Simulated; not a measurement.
System: CsCl-type IrAl, space group Pm-3m (No. 221), 2 atoms in the cell.

```xyz
2
Lattice="2.9946 0.0000 0.0000 0.0000 2.9946 0.0000 0.0000 0.0000 2.9946" Properties=species:S:1:pos:R:3 pbc="T T T"
Ir    1.4973    1.4973    1.4973
Al    0.0000    0.0000    0.0000
```

Method: PBEsol, all-electron LAPW, no spin polarisation, no spin-orbit coupling, 9×9×9 k mesh, Fermi-Dirac smearing of 0.05 eV.

What will the band structure look like? The path is Γ–X–M–Γ–R–X.

A metal: 2 bands cross the Fermi level along this path. Bands cross the Fermi level on X–M, M–Γ, Γ–R and R–X, and not on Γ–X. At R the nearest levels lie 0.09 eV below and 1.06 eV above the Fermi level.

Spin-orbit coupling is left out, which matters for Ir. The cell comes from a database of computed structures, and whether it is the stable form of this composition wasn't checked. Bands are joined in order of energy, so crossings between the computed points show as kinks or gaps.

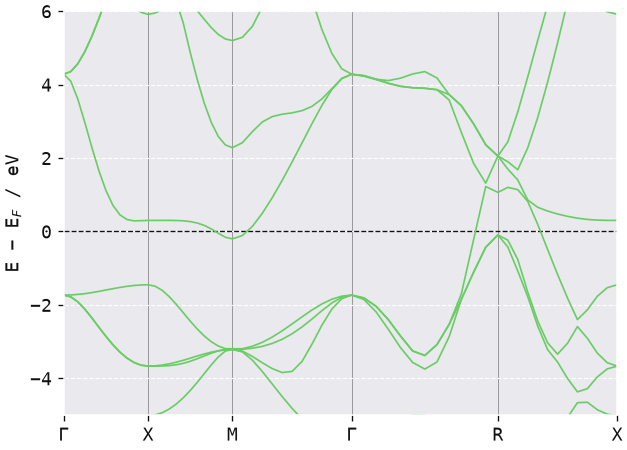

Band structure. Energies are counted from the Fermi level.

Timing: the PBEsol band structure behind this (2 atoms in its input) needed 17 s of wall time on one thread of Intel Xeon at 2.7 GHz, with a peak memory of 0.33 GiB. The host was shared with other jobs. The program was a development build.
